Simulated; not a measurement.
**Run report: Ga6HN6, geometry relaxation (part 3 of 3)**

Ga6HN6 (slab, 26 atoms in the cell); DFT PBE+D3(BJ), scalar-relativistic, plane waves, PAW, no spin polarisation; cutoff 420 eV, 3×3×1 k-mesh, Gaussian smearing of 0.05 eV. The structure derives from an entry of the Crystallography Open Database. The input holds or restrains some coordinates. It belongs to a series of runs on one base structure; here: 1 H2 a cell, tilted, over a bridge N-N site.

Trajectory as extended XYZ, continued:
```
26
Lattice="6.3931 0.0000 0.0000 0.0000 5.2086 0.0000 0.0000 0.0000 25.1418" Properties=species:S:1:pos:R:3:forces:R:3 step=3 energy=-50043.72485
Ga    3.1966    0.0042    8.0000   -0.0034  -2.0003   1.4844
Ga    0.0000    0.0042    8.0000    0.0033  -2.0003   1.4845
N     3.1966    3.2511    8.0000    0.0018   0.6785   0.3711
N     0.0000    3.2511    8.0000   -0.0015   0.6783   0.3712
Ga    4.7948    2.6085    8.9228    0.0003   1.0833  -1.6397
Ga    1.5983    2.6085    8.9228    0.0001   1.0831  -1.6341
N     4.7948    0.6468    8.9228    0.0021   0.5082  -1.2002
N     1.5983    0.6468    8.9228   -0.0010   0.5080  -1.2135
Ga    4.7948    0.0042   10.7683    0.0171  -0.3377   0.3570
Ga    1.5983    0.0042   10.7683   -0.0113  -0.3441   0.3230
N     4.7948    3.2511   10.7683    0.0065   0.1058   0.5709
N     1.5983    3.2511   10.7683   -0.0004   0.1069   0.5532
Ga    0.0004    2.5987   11.6354    0.0112  -0.0032  -0.0086
Ga    3.1964    2.6002   11.6350   -0.0088   0.0003  -0.0076
N     0.0011    0.6444   11.6590    0.0135  -0.0068   0.0030
N     3.1959    0.6466   11.6558   -0.0118  -0.0181   0.0159
Ga    0.0081    0.0300   13.6084   -0.0268   0.0041   0.0157
Ga    3.1936    0.0330   13.6011    0.0283  -0.0016   0.0042
N     0.0056    3.2848   13.5512   -0.0030  -0.0003   0.0059
N     3.1951    3.2868   13.5510    0.0042  -0.0106  -0.0034
Ga    1.6006    2.4543   14.1833    0.0060   0.0121   0.0043
Ga    4.7969    2.4618   14.1704   -0.0091   0.0157   0.0324
N     1.6022    0.6466   14.4323   -0.0012   0.0026   0.0010
N     4.7974    0.6558   14.3976   -0.0285  -0.0372   0.0567
H     4.0217    4.6047   16.5106    0.2722  -0.0698   1.0870
H     4.1757    4.4912   17.2803   -0.2595   0.0431  -1.0343
26
Lattice="6.3931 0.0000 0.0000 0.0000 5.2086 0.0000 0.0000 0.0000 25.1418" Properties=species:S:1:pos:R:3:forces:R:3 step=5 energy=-50043.77792
Ga    3.1966    0.0042    8.0000   -0.0010  -2.0026   1.4815
Ga    0.0000    0.0042    8.0000    0.0011  -2.0026   1.4821
N     3.1966    3.2511    8.0000    0.0012   0.6791   0.3699
N     0.0000    3.2511    8.0000   -0.0014   0.6788   0.3700
Ga    4.7948    2.6085    8.9228   -0.0014   1.0855  -1.6373
Ga    1.5983    2.6085    8.9228    0.0009   1.0872  -1.6244
N     4.7948    0.6468    8.9228    0.0003   0.5080  -1.1966
N     1.5983    0.6468    8.9228   -0.0011   0.5094  -1.1998
Ga    4.7948    0.0042   10.7683    0.0055  -0.3596   0.3609
Ga    1.5983    0.0042   10.7683   -0.0147  -0.3391   0.3554
N     4.7948    3.2511   10.7683   -0.0064   0.1000   0.5482
N     1.5983    3.2511   10.7683   -0.0011   0.0762   0.5949
Ga   -0.0031    2.5976   11.6365    0.0588   0.0055  -0.0296
Ga    3.1993    2.5985   11.6375   -0.0595   0.0377  -0.0148
N    -0.0024    0.6423   11.6619    0.0507  -0.0066   0.0262
N     3.1983    0.6451   11.6596   -0.0442  -0.0316   0.0293
Ga    0.0101    0.0208   13.6143   -0.3614  -0.0173   0.0247
Ga    3.1813    0.0263   13.6080    0.4451  -0.0587   0.0655
N    -0.0054    3.2752   13.5544    0.1347   0.0082  -0.0503
N     3.1980    3.2797   13.5575   -0.1354  -0.0637  -0.0747
Ga    1.5943    2.4374   14.1693    0.0601   0.2648   0.0261
Ga    4.7940    2.4435   14.1686   -0.0489  -0.0876   0.1755
N     1.5980    0.6395   14.4233   -0.0296  -0.0476   0.1325
N     4.7952    0.6353   14.4431   -0.0613   0.0066  -0.1879
H     4.3501    4.6424   16.6673   -0.0066  -0.0876   0.1055
H     4.2425    4.1920   17.2713    0.0152   0.0576  -0.1328
26
Lattice="6.3931 0.0000 0.0000 0.0000 5.2086 0.0000 0.0000 0.0000 25.1418" Properties=species:S:1:pos:R:3:forces:R:3 step=7 energy=-50043.79768
Ga    3.1966    0.0042    8.0000   -0.0002  -2.0042   1.4818
Ga    0.0000    0.0042    8.0000    0.0003  -2.0045   1.4808
N     3.1966    3.2511    8.0000    0.0002   0.6792   0.3690
N     0.0000    3.2511    8.0000   -0.0004   0.6797   0.3682
Ga    4.7948    2.6085    8.9228    0.0015   1.0880  -1.6271
Ga    1.5983    2.6085    8.9228   -0.0019   1.0888  -1.6244
N     4.7948    0.6468    8.9228    0.0002   0.5093  -1.1927
N     1.5983    0.6468    8.9228   -0.0010   0.5096  -1.1933
Ga    4.7948    0.0042   10.7683    0.0019  -0.3434   0.3971
Ga    1.5983    0.0042   10.7683   -0.0070  -0.3415   0.4012
N     4.7948    3.2511   10.7683    0.0020   0.0789   0.5755
N     1.5983    3.2511   10.7683   -0.0088   0.0757   0.5729
Ga   -0.0003    2.5974   11.6379    0.0098   0.0042  -0.0008
Ga    3.1965    2.5972   11.6369   -0.0091   0.0050   0.0005
N    -0.0005    0.6419   11.6664    0.0057  -0.0052  -0.0107
N     3.1967    0.6419   11.6651   -0.0054  -0.0041  -0.0079
Ga   -0.0014    0.0241   13.6188    0.0118  -0.0045   0.0055
Ga    3.1942    0.0237   13.6161   -0.0047  -0.0058   0.0006
N    -0.0007    3.2775   13.5581   -0.0074  -0.0052  -0.0133
N     3.1943    3.2772   13.5542    0.0071  -0.0042  -0.0014
Ga    1.5973    2.4478   14.1857    0.0057   0.0020  -0.0023
Ga    4.7927    2.4486   14.1805   -0.0062   0.0378   0.0417
N     1.5974    0.6400   14.4360   -0.0038   0.0077   0.0032
N     4.7924    0.6422   14.4333    0.0016  -0.0093   0.0155
H     4.4554    4.5275   16.6376    0.0067  -0.0047  -0.0312
H     4.3485    4.0064   17.1755    0.0015  -0.0296  -0.0084
26
Lattice="6.3931 0.0000 0.0000 0.0000 5.2086 0.0000 0.0000 0.0000 25.1418" Properties=species:S:1:pos:R:3:forces:R:3 step=9 energy=-50043.81172
Ga    3.1966    0.0042    8.0000   -0.0005  -2.0042   1.4812
Ga    0.0000    0.0042    8.0000    0.0006  -2.0043   1.4803
N     3.1966    3.2511    8.0000    0.0001   0.6794   0.3695
N     0.0000    3.2511    8.0000   -0.0002   0.6796   0.3692
Ga    4.7948    2.6085    8.9228    0.0002   1.0873  -1.6252
Ga    1.5983    2.6085    8.9228   -0.0006   1.0870  -1.6224
N     4.7948    0.6468    8.9228    0.0007   0.5093  -1.1913
N     1.5983    0.6468    8.9228   -0.0009   0.5098  -1.1931
Ga    4.7948    0.0042   10.7683    0.0026  -0.3353   0.4004
Ga    1.5983    0.0042   10.7683   -0.0054  -0.3336   0.3987
N     4.7948    3.2511   10.7683   -0.0003   0.0915   0.5770
N     1.5983    3.2511   10.7683   -0.0054   0.0851   0.5868
Ga   -0.0007    2.5988   11.6389    0.0038   0.0086   0.0014
Ga    3.1969    2.5993   11.6391   -0.0020   0.0080  -0.0024
N    -0.0002    0.6436   11.6658    0.0040  -0.0090   0.0052
N     3.1966    0.6441   11.6644   -0.0011  -0.0094   0.0118
Ga    0.0014    0.0300   13.6192   -0.0326   0.0023   0.0006
Ga    3.1947    0.0301   13.6165    0.0310   0.0001   0.0025
N    -0.0016    3.2828   13.5587    0.0133  -0.0019  -0.0107
N     3.1968    3.2832   13.5567   -0.0114  -0.0109  -0.0234
Ga    1.5981    2.4546   14.1839    0.0036   0.0050   0.0051
Ga    4.7938    2.4588   14.1924   -0.0102  -0.0051   0.0252
N     1.5987    0.6468   14.4384   -0.0011   0.0062   0.0013
N     4.7942    0.6487   14.4370   -0.0015  -0.0023   0.0059
H     4.5544    4.3600   16.4788   -0.0747  -0.4122   0.2329
H     4.4373    3.7359   16.9241    0.0882   0.3692  -0.2865
26
Lattice="6.3931 0.0000 0.0000 0.0000 5.2086 0.0000 0.0000 0.0000 25.1418" Properties=species:S:1:pos:R:3:forces:R:3 step=10 energy=-50043.82760
Ga    3.1966    0.0042    8.0000   -0.0003  -2.0053   1.4803
Ga    0.0000    0.0042    8.0000    0.0005  -2.0056   1.4790
N     3.1966    3.2511    8.0000   -0.0001   0.6797   0.3697
N     0.0000    3.2511    8.0000   -0.0002   0.6801   0.3689
Ga    4.7948    2.6085    8.9228    0.0010   1.0889  -1.6250
Ga    1.5983    2.6085    8.9228   -0.0017   1.0887  -1.6213
N     4.7948    0.6468    8.9228    0.0005   0.5094  -1.1880
N     1.5983    0.6468    8.9228   -0.0012   0.5101  -1.1891
Ga    4.7948    0.0042   10.7683    0.0021  -0.3385   0.4022
Ga    1.5983    0.0042   10.7683   -0.0074  -0.3382   0.4045
N     4.7948    3.2511   10.7683    0.0010   0.0881   0.5729
N     1.5983    3.2511   10.7683   -0.0102   0.0791   0.5873
Ga   -0.0010    2.5983   11.6391    0.0021   0.0161   0.0077
Ga    3.1970    2.5987   11.6386   -0.0020   0.0136   0.0075
N    -0.0003    0.6431   11.6668   -0.0017  -0.0059   0.0000
N     3.1965    0.6434   11.6653    0.0032  -0.0041   0.0042
Ga   -0.0013    0.0305   13.6198   -0.0096  -0.0034  -0.0022
Ga    3.1950    0.0300   13.6166   -0.0007   0.0005  -0.0061
N    -0.0035    3.2825   13.5591    0.0080  -0.0011  -0.0057
N     3.1962    3.2824   13.5556   -0.0056  -0.0033  -0.0163
Ga    1.5973    2.4557   14.1835   -0.0022  -0.0095  -0.0028
Ga    4.7923    2.4598   14.1988   -0.0060  -0.0067   0.0053
N     1.5974    0.6473   14.4386    0.0037   0.0050  -0.0023
N     4.7924    0.6483   14.4404    0.0057  -0.0026   0.0116
H     4.5822    4.2416   16.3563    0.0121  -0.0050  -0.0245
H     4.5178    3.6194   16.7890    0.0090  -0.0289  -0.0176
26
Lattice="6.3931 0.0000 0.0000 0.0000 5.2086 0.0000 0.0000 0.0000 25.1418" Properties=species:S:1:pos:R:3:forces:R:3 step=12 energy=-50043.83733
Ga    3.1966    0.0042    8.0000   -0.0002  -2.0055   1.4788
Ga    0.0000    0.0042    8.0000    0.0003  -2.0060   1.4774
N     3.1966    3.2511    8.0000   -0.0001   0.6796   0.3697
N     0.0000    3.2511    8.0000   -0.0004   0.6802   0.3685
Ga    4.7948    2.6085    8.9228    0.0017   1.0896  -1.6253
Ga    1.5983    2.6085    8.9228   -0.0027   1.0897  -1.6202
N     4.7948    0.6468    8.9228    0.0002   0.5094  -1.1858
N     1.5983    0.6468    8.9228   -0.0013   0.5104  -1.1862
Ga    4.7948    0.0042   10.7683    0.0023  -0.3399   0.3969
Ga    1.5983    0.0042   10.7683   -0.0098  -0.3388   0.4045
N     4.7948    3.2511   10.7683    0.0010   0.0885   0.5695
N     1.5983    3.2511   10.7683   -0.0150   0.0770   0.5856
Ga   -0.0013    2.5988   11.6397    0.0015   0.0099   0.0044
Ga    3.1971    2.5989   11.6384   -0.0018   0.0093   0.0054
N    -0.0006    0.6429   11.6672   -0.0010  -0.0040   0.0012
N     3.1966    0.6432   11.6655    0.0021  -0.0032   0.0028
Ga   -0.0032    0.0289   13.6195   -0.0017  -0.0025  -0.0111
Ga    3.1947    0.0285   13.6154   -0.0022  -0.0030  -0.0072
N    -0.0052    3.2806   13.5592    0.0045  -0.0015  -0.0089
N     3.1953    3.2804   13.5538   -0.0019  -0.0027  -0.0110
Ga    1.5963    2.4536   14.1808   -0.0040  -0.0021  -0.0059
Ga    4.7905    2.4583   14.2022    0.0002   0.0047   0.0045
N     1.5966    0.6455   14.4377    0.0025   0.0005   0.0050
N     4.7913    0.6457   14.4435    0.0046  -0.0199   0.0193
H     4.6545    4.1451   16.2490    0.0001  -0.0099  -0.0052
H     4.5812    3.4999   16.6502    0.0209  -0.0097  -0.0268
26
Lattice="6.3931 0.0000 0.0000 0.0000 5.2086 0.0000 0.0000 0.0000 25.1418" Properties=species:S:1:pos:R:3:forces:R:3 step=14 energy=-50043.84175 accepted=F
Ga    3.1966    0.0042    8.0000    0.0002  -2.0071   1.4747
Ga    0.0000    0.0042    8.0000   -0.0002  -2.0072   1.4747
N     3.1966    3.2511    8.0000    0.0000   0.6799   0.3687
N     0.0000    3.2511    8.0000   -0.0002   0.6801   0.3682
Ga    4.7948    2.6085    8.9228    0.0005   1.0931  -1.6270
Ga    1.5983    2.6085    8.9228   -0.0010   1.0939  -1.6199
N     4.7948    0.6468    8.9228    0.0002   0.5096  -1.1790
N     1.5983    0.6468    8.9228   -0.0008   0.5111  -1.1776
Ga    4.7948    0.0042   10.7683    0.0039  -0.3536   0.3850
Ga    1.5983    0.0042   10.7683   -0.0076  -0.3514   0.4005
N     4.7948    3.2511   10.7683   -0.0008   0.0785   0.5557
N     1.5983    3.2511   10.7683   -0.0076   0.0637   0.5750
Ga   -0.0014    2.5977   11.6382   -0.0008   0.0119   0.0125
Ga    3.1974    2.5979   11.6376    0.0032   0.0038  -0.0014
N    -0.0008    0.6411   11.6682   -0.0019  -0.0002  -0.0034
N     3.1971    0.6414   11.6670    0.0012   0.0011   0.0001
Ga   -0.0033    0.0214   13.6171    0.0021   0.0035  -0.0182
Ga    3.1966    0.0212   13.6142    0.0009   0.0038   0.0050
N    -0.0056    3.2723   13.5551    0.0142  -0.0025  -0.0284
N     3.1976    3.2721   13.5514    0.0019  -0.0005   0.0126
Ga    1.5965    2.4456   14.1732   -0.0035  -0.0063  -0.0027
Ga    4.7921    2.4504   14.2086    0.0068  -0.0202  -0.0127
N     1.5973    0.6377   14.4378   -0.0024   0.0012   0.0005
N     4.7924    0.6336   14.4528    0.0081  -0.0197   0.0036
H     4.8495    4.0204   16.0662   -0.0224   0.0681   0.0179
H     4.8261    3.3533   16.4420    0.0051  -0.0346   0.0159
26
Lattice="6.3931 0.0000 0.0000 0.0000 5.2086 0.0000 0.0000 0.0000 25.1418" Properties=species:S:1:pos:R:3:forces:R:3 step=16 energy=-50043.84419
Ga    3.1966    0.0042    8.0000    0.0004  -2.0072   1.4755
Ga    0.0000    0.0042    8.0000   -0.0005  -2.0071   1.4756
N     3.1966    3.2511    8.0000   -0.0001   0.6804   0.3688
N     0.0000    3.2511    8.0000    0.0001   0.6803   0.3689
Ga    4.7948    2.6085    8.9228   -0.0002   1.0925  -1.6260
Ga    1.5983    2.6085    8.9228    0.0003   1.0930  -1.6202
N     4.7948    0.6468    8.9228    0.0000   0.5096  -1.1813
N     1.5983    0.6468    8.9228    0.0002   0.5111  -1.1789
Ga    4.7948    0.0042   10.7683   -0.0004  -0.3499   0.3851
Ga    1.5983    0.0042   10.7683    0.0008  -0.3454   0.4027
N     4.7948    3.2511   10.7683   -0.0007   0.0832   0.5538
N     1.5983    3.2511   10.7683    0.0016   0.0680   0.5767
Ga   -0.0012    2.5988   11.6382   -0.0021  -0.0041   0.0083
Ga    3.1978    2.5987   11.6384    0.0025  -0.0045   0.0056
N    -0.0008    0.6418   11.6673    0.0013   0.0003  -0.0020
N     3.1974    0.6416   11.6675   -0.0008   0.0002  -0.0017
Ga   -0.0011    0.0220   13.6151   -0.0061  -0.0088   0.0047
Ga    3.1982    0.0216   13.6155    0.0072  -0.0040   0.0064
N    -0.0031    3.2724   13.5535    0.0043  -0.0017   0.0021
N     3.2002    3.2720   13.5539   -0.0041   0.0052   0.0010
Ga    1.5986    2.4449   14.1747   -0.0040   0.0113  -0.0048
Ga    4.7951    2.4493   14.2092    0.0038   0.0062  -0.0122
N     1.5984    0.6373   14.4379    0.0030  -0.0015  -0.0007
N     4.7954    0.6333   14.4537   -0.0049  -0.0089  -0.0088
H     4.8019    4.0763   16.1166   -0.0024  -0.0079   0.0089
H     4.7999    3.4021   16.4827    0.0007   0.0097  -0.0076
```

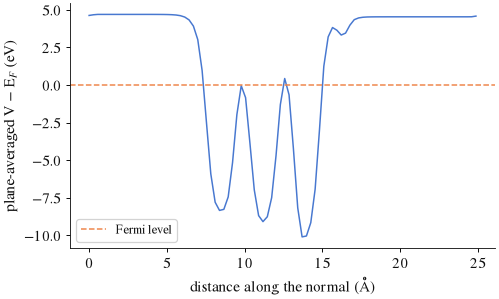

Plane average of the electrostatic potential energy of an electron across the cell, from the Fermi level. The vacuum level lies 4.54 eV above the Fermi level on the upper side and 4.70 eV on the lower.

Summary:

- outcome: converged under the restraints of the input
- electrons treated: 218
- free energy: −50043.8442 eV
- vacuum level above the Fermi level, top face: 4.54 eV
- vacuum level above the Fermi level, bottom face: 4.70 eV
- Fermi energy: 0.366 eV
- gap on the k-point mesh: 0.76 eV
- final volume: 837.20 Å³
- vacuum level above the Fermi level (upper face): 4.54 eV
- largest force (length of the vector) at the end, held atoms and coordinates included: 2.491 eV/Å
- wall time: 7.2 min (CPU time 27 min)
- peak memory: 2.4 GiB

Hardware used: 4 threads of Intel Xeon Platinum 8259CL (Skylake/Cascade Lake). The host was shared, and the program was a development build.
